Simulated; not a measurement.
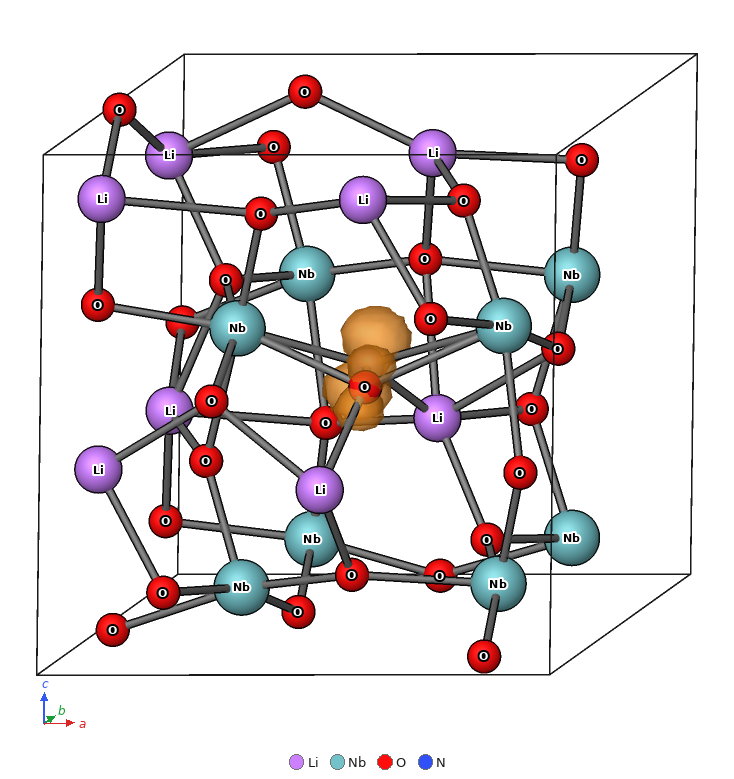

The picture shows: Interstitial N in LiNbO3 (40-site supercell, relaxed). Spin density (up less down): orange surfaces at +0.2, none at −0.2 e/Å³, in the supercell (defect at the centre) seen slightly off an axis.

Host space group R-3c; k mesh 3×3×3, Gaussian smearing of 0.05 eV; spin-polarised. The whole host distorts in the relaxation (its database cell isn't a minimum at this level), so more than the defect changes. The N atom has relaxed 1.0 Å away from where it was put; distances are from its end position. Periodic copies of the defect are only 7.4 Å apart, so its states may overlap. The defect started at one place with small seeded moments; other sites and spin states weren't tried.

All numbers below come from DFT PBE, scalar-relativistic, plane waves, PAW.

Core electrons are frozen (PAW), so the fields are smoothed inside the atomic spheres.

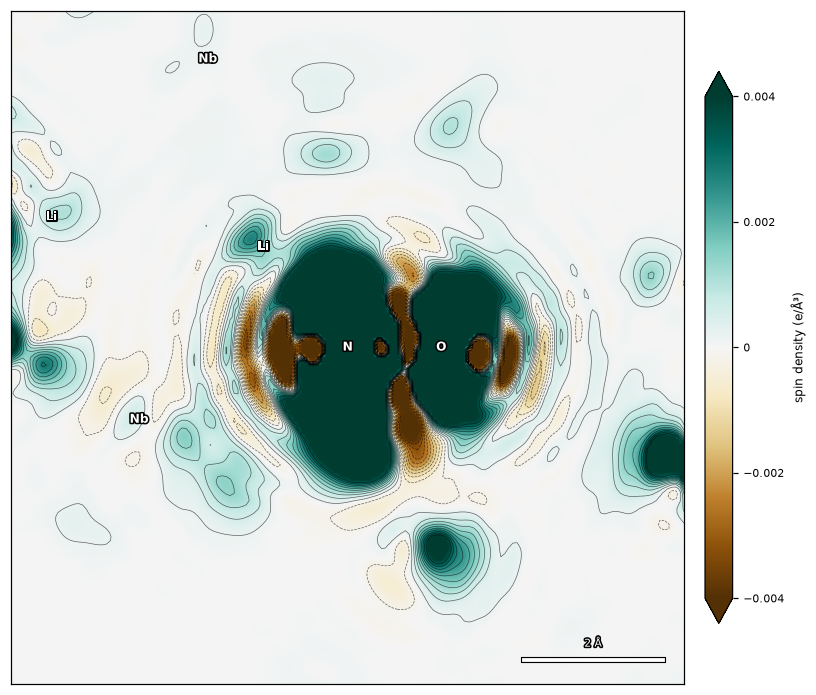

The same field as a map on a plane through the defect site (centre) and two of its neighbours; periodic copies of the defect may show near the edges.

**How large is the moment, and where does it sit?**

The supercell carries 1.0 μB. The unpaired spin is localised: over 95 % of it stands above the even share that like atoms far from the site hold, and about 80 % lies on the two atoms within 1.6 Å of the site, out of 41. The largest shares are on the N atom at the site (60 %) and one O atom 1.3 Å from the site (25 %). Shares are sums over atomic cells sized by the Bader volumes, so neighbours' cells catch the tails of the central atom's orbitals, and their own moments can be near zero or opposite.

Cost: 3 timed runs behind this (inputs of 40 to 41 atoms) took 7.9 s to 28 min of wall time each, on 4 threads of Arm Neoverse V2. Launch command: `dft run input.yaml --threads 4 --pin off --max-ram 10240MiB --backend cpu --events-out ev --progress --plain --runs-dir out`. The machines were shared, so the times are rough. The program was a development build.
